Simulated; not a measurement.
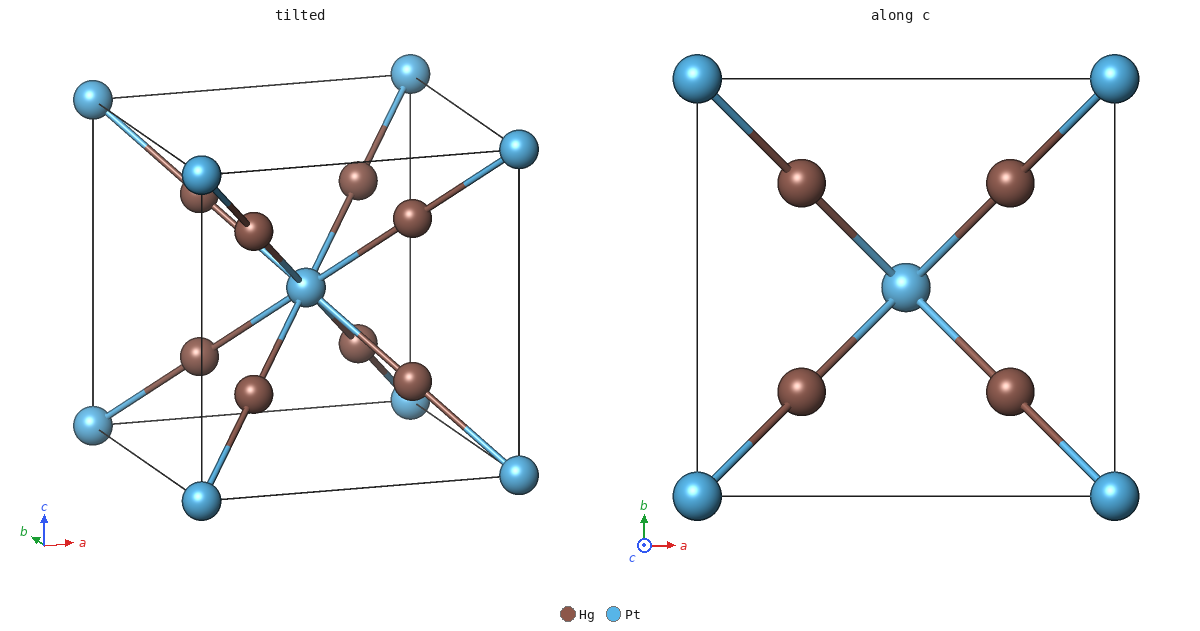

The crystal in a ball-and-stick representation, seen slightly off an axis and along the c axis. Atoms at the boundary of the conventional unit cell (the box) are drawn once for each face, edge or corner they touch. Cell: a = 6.37 Å, b = 6.37 Å, c = 6.37 Å, α = 90.00°, β = 90.00°, γ = 90.00°.

The structure was taken from a structure as deposited in the Crystallography Open Database. Earlier steps of the study may have refined or changed the cell and positions. A calculation with the program used it as input.

Notes on the structure:

Answer. Formula: Hg$_{4}$Pt. It belongs to space group Im-3m (No. 229) and has a body-centred cubic lattice. One cell contains 8 Hg, 2 Pt, 10 atoms in all. The neighbours of Hg are two Pt in a linear arrangement at about 2.8 Å. Pt is linked to eight Hg in a cubic arrangement at about 2.8 Å. The bonds build a three-dimensional framework.

Computational set-up: DFT PBE, scalar-relativistic, plane waves, PAW, a kinetic-energy cutoff of 420 eV, k-points about 0.17 Å⁻¹ apart, Gaussian smearing of 0.1 eV, no spin polarisation.

How large a gap does the method give, if there is one?

Answer. A metal: bands cross the Fermi level.

What are the atomic charges by Bader's partition?

Answer. Hg +0.09 e; Pt -0.38 e.

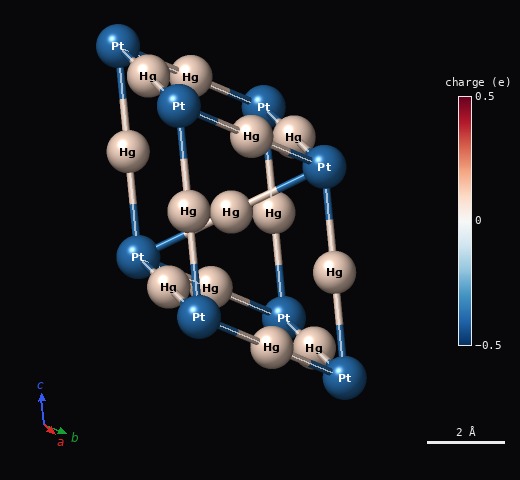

The atoms coloured by those charges. The run's cell of 5 atoms is drawn, so axes and origin can differ from the first picture.

Is this the optimised geometry for these settings?

Answer. Yes. All forces vanish to within 0.01 eV/Å. The pressure is 0.0 GPa, close to zero.

A run of the PBE single point behind this (5 atoms in its input) took 60 s (wall time) on one thread of Arm Neoverse V2. Command: `dft run input.yaml --threads 1 --pin off --max-ram 2560MiB --backend cpu --events-out ev --progress --plain --runs-dir out`. The host was shared, so the time is rough. The program was a development build.
